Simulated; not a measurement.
**SnO: a failed or faulty run and its cure**

System: SnO (P-1, 4 atoms in the cell).
Method of run A: DFT, PBE, plane waves, PAW, PAW set soft_1, no spin polarisation.

The structure derives from an entry of the Crystallography Open Database. Some settings of this run were made unusual or wrong on purpose. Text and figures count atoms from 1; the logs count them from 0 in places.

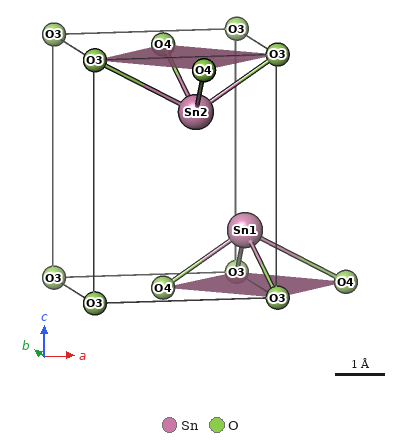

Fig. 1: The structure as given in the input (polyhedral view of the cell of the calculation, seen slightly off an axis; polyhedra are completed across the faces of the cell; atoms are numbered from 1 in the order of the input).

## The input, run A
```yaml
crystal:
  lattice:
    - [3.8671579472, 0.0, 0.0]
    - [0.0, 3.8671579472, 0.0]
    - [0.0, 0.0, 5.071934697]
  atoms:
    - { symbol: Sn, position: [-0.0646469587, 0.4784596334, 0.2284856918] }
    - { symbol: Sn, position: [0.5646469587, 0.0215403666, 0.7715143082] }
    - { symbol: O, position: [0.006964862, -0.002320692, 0.0] }
    - { symbol: O, position: [0.493035138, 0.502320692, 0.0] }
basis:
  ecutwfc: 520.0
kpoints:
  mp_grid: { grid: [1, 1, 1] }
hamiltonian:
  xc: pbe
  pseudopotentials: { kind: paw, paw: { folder: soft_1 } }
scf:
  occupations: { method: gaussian, width: 0.05 }
  max_iter: 60
output:
  forces: true
  eigenvalues: true
  stress: true
```

Launched with:
```bash
dft run input.yaml --threads 1 --pin off --max-ram 2048MiB --backend cpu --events-out ev --progress --plain --runs-dir out
```

Hardware: 1 thread of Intel Xeon @ 2.50GHz (Skylake/Cascade Lake), 32 GiB of memory available, shared host.

## Output, shortened to warnings, some set-up lines, iterations and results (run A)
```
Basis set: ecut = 520 eV, 2035 PW (Γ), exchange–correlation on 60×60×80 points (8 copies of the dense FFT grid, shifted against one another)
Symmetry: 2 space group operations
k-points: 1
Initial density: superposition of atomic densities (chi_scale 0.1, normalization cell, long waves kept (reshape's long-wave potential 0.21 eV rms))
[...]
SCF iter   1: F=—  HF=-13180.144521 eV  |F-HF|=—  |Δ(HF+E_count)|=         —  Δρ=5.70e-2  dr2=2.62e0  ethr=3.10e-3  ⟨swp⟩=6.0  Hψ=118  notcnv=0
SCF iter   2: F=—  HF=-13179.602779 eV  |F-HF|=—  |Δ(HF+E_count)|=   5.42e-1  Δρ=3.00e-2  dr2=4.29e-1  ethr=3.10e-3  ⟨swp⟩=4.0  Hψ=58  notcnv=0
SCF iter   3: F=—  HF=-13179.562404 eV  |F-HF|=—  |Δ(HF+E_count)|=   4.04e-2  Δρ=1.16e-2  dr2=1.24e-1  ethr=1.07e-3  ⟨swp⟩=4.0  Hψ=48  notcnv=0
SCF iter   4: F=—  HF=-13179.556488 eV  |F-HF|=—  |Δ(HF+E_count)|=   5.92e-3  Δρ=3.44e-3  dr2=6.60e-3  ethr=3.10e-4  ⟨swp⟩=3.0  Hψ=46  notcnv=0
SCF iter   5: F=—  HF=-13179.559462 eV  |F-HF|=—  |Δ(HF+E_count)|=   2.97e-3  Δρ=8.21e-4  dr2=3.98e-4  ethr=1.65e-5  ⟨swp⟩=2.0  Hψ=33  notcnv=0
SCF iter   6: F=—  HF=-13179.559959 eV  |F-HF|=—  |Δ(HF+E_count)|=   4.97e-4  Δρ=1.39e-4  dr2=1.38e-5  ethr=9.96e-7  ⟨swp⟩=2.0  Hψ=32  notcnv=0
SCF iter   7: F=—  HF=-13179.560003 eV  |F-HF|=—  |Δ(HF+E_count)|=   4.45e-5  Δρ=3.50e-5  dr2=1.19e-6  ethr=3.46e-8  ⟨swp⟩=2.0  Hψ=43  notcnv=0
SCF iter   8: F=—  HF=-13179.560004 eV  |F-HF|=—  |Δ(HF+E_count)|=   9.55e-7  Δρ=1.17e-5  dr2=1.22e-7  ethr=2.98e-9  ⟨swp⟩=2.0  Hψ=44  notcnv=0
SCF iter   9: F=-13179.560004 eV  HF=-13179.560004 eV  |F-HF|=7.66e-9  |Δ(HF+E_count)|=   1.07e-7  Δρ=3.03e-6  dr2=6.75e-9  ethr=2.50e-10  ⟨swp⟩=6.0  Hψ=114  notcnv=0
SCF 1 converged in 9 iterations: F = -13179.560004 eV  dr2 = 6.75e-9
SCF converged after 9 iterations
Free energy (F): -13179.560004 eV
Harris-Foulkes:  -13179.560004 eV  (|F-HF|=7.66e-9)
Internal energy: -13179.560004 eV  (E = F + TS)
E sigma→0 (E₀):  -13179.560004 eV
Fermi energy:    10.155318 eV
--- Per-component energies (eV) ---
  E_band       = -200.916304
  E_kinetic    = 678.305215
  E_local      = -3272.544319  (includes V_loc(G=0)·N_el)
  E_nonlocal   = 397.132953
  E_hartree    = 1536.144098
  E_xc         = -395.101131
  E_vxc        = -343.118170  (∫ρ·V_xc dr)
  E_paw        = -9064.643855  (= ΣΔE_a)
  E_vpaw       = -732.979499  (= ΣTr[D̂ρ^β])
  E_aug_tail   = 0.000611  (compensation charges beyond the density's cutoff)
  E_ewald      = -3058.853575
  E_smearing   = -0.000000  (= −TS)
  E_closure    = -0.000000  (closes the sum)
  Σ components = -13179.560004   (vs F -13179.560004, Δ=0.00e0)
--- Forces (eV/Å), atoms counted from 1 ---
  atom   1  Sn     1.06063632     0.28737490    -2.30295099
  atom   2  Sn    -1.06063632    -0.28737490     2.30295099
  atom   3  O     -1.07727988     0.44944946     0.22002266
  atom   4  O      1.07727988    -0.44944946    -0.22002266
  max |Σ_I F_I| component: 0.00e0 eV/Å
--- Stress (GPa, compression-positive) ---
       23.966783       0.600095       2.356544
        0.600095      19.987325       0.505937
        2.356547       0.505938      -7.687981
  P = ⅓ Tr σ = 12.0887 GPa (120.887 kbar)
```

**Diagnose this run and give a change of the input that cures it.**

The input was spoiled on purpose: one k-point for a small cell (`kpoints.mp_grid.grid`). One point cannot sample the zone of a small cell. The run converged all the same; its numbers are those of the faulty input and shouldn't be used.

A run of the same system that converges differs from this input as follows (lines with − go, lines with + come):
```diff
-  mp_grid: { grid: [1, 1, 1] }
+  mp_grid: { grid: [10, 10, 8] }
-  max_iter: 60
```

## Output, shortened to warnings, some set-up lines, iterations and results (run B)
```
Basis set: ecut = 520 eV, 2035 PW (Γ), exchange–correlation on 60×60×80 points (8 copies of the dense FFT grid, shifted against one another)
Symmetry: 2 space group operations
k-points: 404 of 800
Initial density: superposition of atomic densities (chi_scale 0.1, normalization cell, long waves kept (reshape's long-wave potential 0.21 eV rms))
[...]
SCF iter   1: F=—  HF=-13183.753677 eV  |F-HF|=—  |Δ(HF+E_count)|=         —  Δρ=4.61e-2  dr2=2.13e0  ethr=3.10e-3  ⟨swp⟩=6.0  Hψ=47124  notcnv=0
SCF iter   2: F=—  HF=-13183.283957 eV  |F-HF|=—  |Δ(HF+E_count)|=   4.70e-1  Δρ=2.06e-2  dr2=4.24e-1  ethr=3.10e-3  ⟨swp⟩=3.4  Hψ=24038  notcnv=0
SCF iter   3: F=—  HF=-13183.223360 eV  |F-HF|=—  |Δ(HF+E_count)|=   6.06e-2  Δρ=6.35e-3  dr2=2.74e-2  ethr=1.06e-3  ⟨swp⟩=2.9  Hψ=20210  notcnv=0
SCF iter   4: F=—  HF=-13183.228602 eV  |F-HF|=—  |Δ(HF+E_count)|=   5.24e-3  Δρ=1.91e-3  dr2=3.14e-3  ethr=6.84e-5  ⟨swp⟩=3.0  Hψ=21986  notcnv=0
SCF iter   5: F=—  HF=-13183.229165 eV  |F-HF|=—  |Δ(HF+E_count)|=   5.63e-4  Δρ=5.21e-4  dr2=2.25e-4  ethr=7.85e-6  ⟨swp⟩=2.0  Hψ=13071  notcnv=0
SCF iter   6: F=—  HF=-13183.229535 eV  |F-HF|=—  |Δ(HF+E_count)|=   3.69e-4  Δρ=1.05e-4  dr2=1.15e-5  ethr=5.61e-7  ⟨swp⟩=2.1  Hψ=13889  notcnv=0
SCF iter   7: F=—  HF=-13183.229579 eV  |F-HF|=—  |Δ(HF+E_count)|=   4.39e-5  Δρ=3.79e-5  dr2=1.17e-6  ethr=2.88e-8  ⟨swp⟩=2.4  Hψ=16061  notcnv=0
SCF iter   8: F=-13183.229580 eV  HF=-13183.229579 eV  |F-HF|=1.55e-8  |Δ(HF+E_count)|=   9.11e-7  Δρ=9.52e-6  dr2=5.84e-8  ethr=2.50e-10  ⟨swp⟩=5.5  Hψ=55440  notcnv=0
SCF 1 converged in 8 iterations: F = -13183.229580 eV  dr2 = 5.84e-8
SCF converged after 8 iterations
Free energy (F): -13183.229580 eV
Harris-Foulkes:  -13183.229579 eV  (|F-HF|=1.55e-8)
Internal energy: -13183.229580 eV  (E = F + TS)
E sigma→0 (E₀):  -13183.229580 eV
Fermi energy:    9.043540 eV
--- Per-component energies (eV) ---
  E_band       = -223.330863
  E_kinetic    = 671.674278
  E_local      = -3251.053866  (includes V_loc(G=0)·N_el)
  E_nonlocal   = 395.376757
  E_hartree    = 1517.670855
  E_xc         = -394.446313
  E_vxc        = -342.367877  (∫ρ·V_xc dr)
  E_paw        = -9063.598311  (= ΣΔE_a)
  E_vpaw       = -732.294435  (= ΣTr[D̂ρ^β])
  E_aug_tail   = 0.000596  (compensation charges beyond the density's cutoff)
  E_ewald      = -3058.853575
  E_smearing   = -0.000000  (= −TS)
  E_closure    = 0.000000  (closes the sum)
  Σ components = -13183.229580   (vs F -13183.229580, Δ=0.00e0)
--- Forces (eV/Å), atoms counted from 1 ---
  atom   1  Sn     1.37984530     0.39025035     0.65546546
  atom   2  Sn    -1.37984530    -0.39025035    -0.65546546
  atom   3  O      0.19365916     0.01720410     0.43203926
  atom   4  O     -0.19365916    -0.01720410    -0.43203926
  max |Σ_I F_I| component: 0.00e0 eV/Å
--- Stress (GPa, compression-positive) ---
        4.374775       0.407720       5.891309
        0.407720       1.187042       1.517180
        5.891309       1.517180       3.354555
  P = ⅓ Tr σ = 2.9721 GPa (29.721 kbar)
```

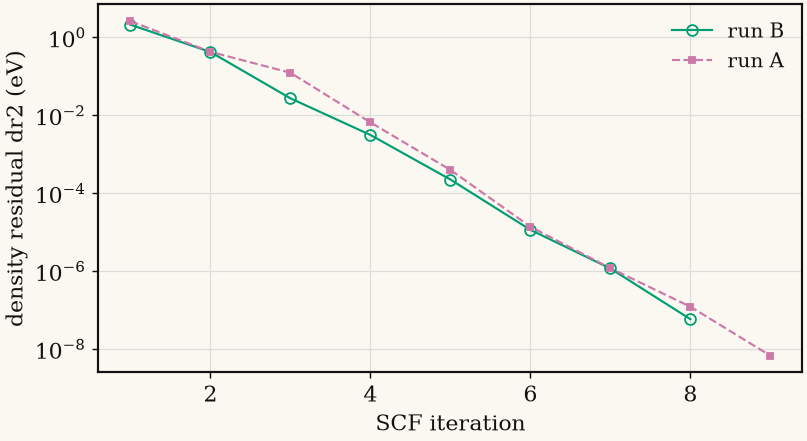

Fig. 2: Convergence of the two runs: density residual dr2 against the SCF iteration. Run B takes 8 iterations in all, and run A takes 9.

## The two runs side by side

| quantity | run A | run B |
| --- | --- | --- |
| outcome | converged | converged |
| free energy per atom (eV) | −3294.8900 | −3295.8074 |
| gap on the mesh (eV) | 1.67 | 0.60 |
| pressure (GPa) | 12.09 | 2.97 |
| largest force (eV/Å) | 2.552 | 1.577 |
| SCF iterations | 9 | 8 |
| irreducible k-points | 1 | 404 |
| plane waves at Γ | 2035 | 2035 |
| wall time (shared host) | 0.84 s | 54 s |

The free energy of run B is 917.4 meV per atom lower, which comes mainly from the change of mesh; a solver setting shouldn't move a converged energy. The gap on the mesh goes from 1.67 to 0.60 eV. The pressure goes from 12.09 to 2.97 GPa. The largest force goes from 2.552 to 1.577 eV/Å. The SCF takes 8 iterations against 9. The irreducible k-points go from 1 to 404.
